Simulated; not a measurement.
System: HgSe, space group Fm-3m (No. 225).

Structure:
```cif
data_structure
_symmetry_space_group_name_H-M 'P 1'
_symmetry_Int_Tables_number 1
_cell_length_a 4.1077
_cell_length_b 4.1077
_cell_length_c 4.1077
_cell_angle_alpha 60.000
_cell_angle_beta 60.000
_cell_angle_gamma 60.000
_cell_volume 49.01
loop_
_atom_site_label
_atom_site_type_symbol
_atom_site_fract_x
_atom_site_fract_y
_atom_site_fract_z
_atom_site_occupancy
Hg1 Hg 0.00000 0.00000 0.00000 1
Se1 Se 0.50000 0.50000 0.50000 1
```

One of the inputs:
```
crystal:
  lattice:
    - [0.0, 2.904612, 2.904612]
    - [2.904612, 0.0, 2.904612]
    - [2.904612, 2.904612, 0.0]
  atoms:
    - { symbol: Hg, position: [0.0, 0.0, 0.0] }
    - { symbol: Se, position: [0.5, 0.5, 0.5] }
kpoints:
  mp_grid: { grid: [10, 10, 10] }
  band_path:
    path:
      - [0.0, 0.0, 0.0]
      - [0.5, 0.0, 0.5]
      - [0.625, 0.25, 0.625]
      - [0.375, 0.375, 0.75]
      - [0.0, 0.0, 0.0]
      - [0.5, 0.5, 0.5]
      - [0.5, 0.25, 0.75]
      - [0.5, 0.0, 0.5]
    npoints: 8
scf:
  occupations: { method: fermi_dirac, width: 0.03 }
hamiltonian:
  xc: pbesol
  pseudopotentials: { kind: all_electron, lapw: { basis_error: 0.00025 } }
output:
  forces: true
  stress: true
  eigenvalues: true
  populations: true
  dos: { projected: true, de: 0.2, e_range: [-14, 8] }
```

How it was computed, with an electronic-structure code: periodic Kohn-Sham DFT of a crystal at fixed atoms, scaled to the stated factor times the given cell; pressure positive in compression, energy less spherical unpolarised free atoms. Level: PBEsol, no spin-orbit coupling.

- method: all-electron LAPW
- relativity: scalar
- k mesh: 10×10×10
- occupations: Fermi–Dirac
- smearing width: 0.03 eV
- basis error target: 0.25 (meV/atom)
- nucleus: Gaussian

V(given) is 24.51 Å³/atom.

What does the calculation give for the energy less free atoms and pressure against V/V(given)? The V/V(given) takes the values 0.96, 0.98, 1.00, 1.02, 1.04.

The energy less free atoms rises from −2.3155 eV/atom at V/V(given) 0.96 to −2.2621 eV/atom at 1.04. The pressure falls from −2.283 GPa at V/V(given) 0.96 to −6.098 GPa at 1.04.

```json
{"V/V(given)": "0.96", "energy less free atoms (eV/atom)": "-2.3155", "pressure (GPa)": "-2.283"}
{"V/V(given)": "0.98", "energy less free atoms (eV/atom)": "-2.3067", "pressure (GPa)": "-3.446"}
{"V/V(given)": "1.00", "energy less free atoms (eV/atom)": "-2.2946", "pressure (GPa)": "-4.457"}
{"V/V(given)": "1.02", "energy less free atoms (eV/atom)": "-2.2796", "pressure (GPa)": "-5.336"}
{"V/V(given)": "1.04", "energy less free atoms (eV/atom)": "-2.2621", "pressure (GPa)": "-6.098"}
```

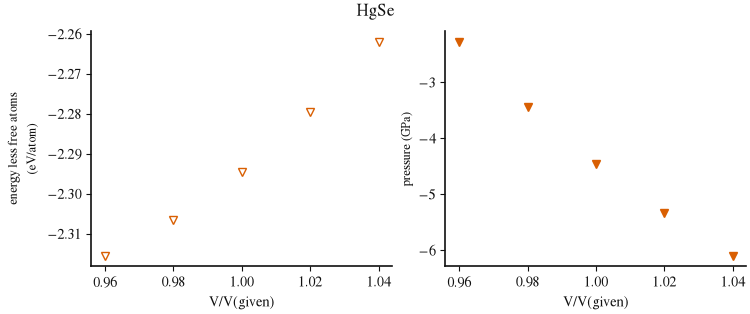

Caveats: no spin-orbit coupling on heavy atoms; the volumes run don't bracket the minimum of the energy, so any equilibrium value is extrapolated.

Timing: 5 timed runs behind this (inputs of 2 atoms) took 33 to 55 s of wall time each (median 37 s), on one thread (processor not recorded). The program was a development build.
